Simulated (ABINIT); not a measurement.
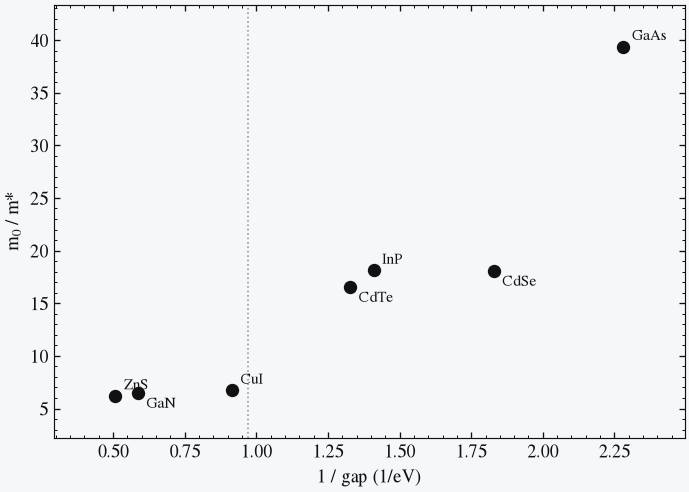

Inverse electron mass at the conduction-band bottom at Γ (harmonic mean of the principal masses, from density-functional perturbation theory in ABINIT) against the inverse direct gap on the same cell, functional and potentials, for zincblende compounds. No spin polarisation, no spin-orbit coupling; potentials: PseudoDojo NC SR LDA v0.4.1 standard, PseudoDojo NC SR PBE v0.4.1 standard, PseudoDojo NC SR PBEsol v0.4 stringent and PseudoDojo NC SR PBEsol v0.4.1 standard.

```csv
compound,functional,a (Å),gap at Γ (eV),m*/m0
GaAs,PBEsol,5.654,0.438,0.0254
CdSe,PBE,6.141,0.547,0.055
InP,PBE,5.861,0.710,0.055
CdTe,PBEsol,6.410,0.753,0.060
CuI,PBE,6.063,1.093,0.149
GaN,PBEsol,4.507,1.705,0.154
ZnS,PBEsol,5.404,1.975,0.161
```

> ZnSe (LDA, a = 5.668 Å) has a gap of 1.028 eV (dotted line). Estimate its electron mass.

The two-band k·p rule m0/m* = 1 + Ep/Eg turns each pair into an energy Ep: GaAs 16.8, CdSe 9.3, InP 12.1, CdTe 11.7, CuI 6.3, GaN 9.4 and ZnS 10.3 eV, with a median of 10.3 eV. Ep varies from compound to compound, so the gap fixes the mass only roughly. With the median, m*/m0 = 1/(1 + 10.3/1.028) = 0.091. The run gives 0.078 (Ep = 12.2 eV), so the estimate is 17 % high.

This Ep is only what the two-band rule gives at this level of theory; tabulated Kane energies are larger. An understated gap makes such a mass too light. Spin-orbit coupling is left out, which matters for I, Te, In, Se and As. The usual form of CdSe is wurtzite, though both occur. The usual form of GaN is wurtzite.

Cost: 16 timed runs behind this (inputs of 2 atoms) took 15 s to 5.7 min of wall time each (median 54 s), on 1 to 4 threads or MPI ranks of various AMD EPYC, Arm Neoverse and Intel Xeon processors. Among them: LDA single point, 15 s on 4 MPI ranks; PBE single point (3 runs), 22 s to 2 min each on 1 to 4 threads or MPI ranks; PBEsol single point (4 runs), 18 to 91 s each on one thread. The times give a sense of scale, and aren't a controlled comparison. The hosts were shared with other jobs, which can slow a run.
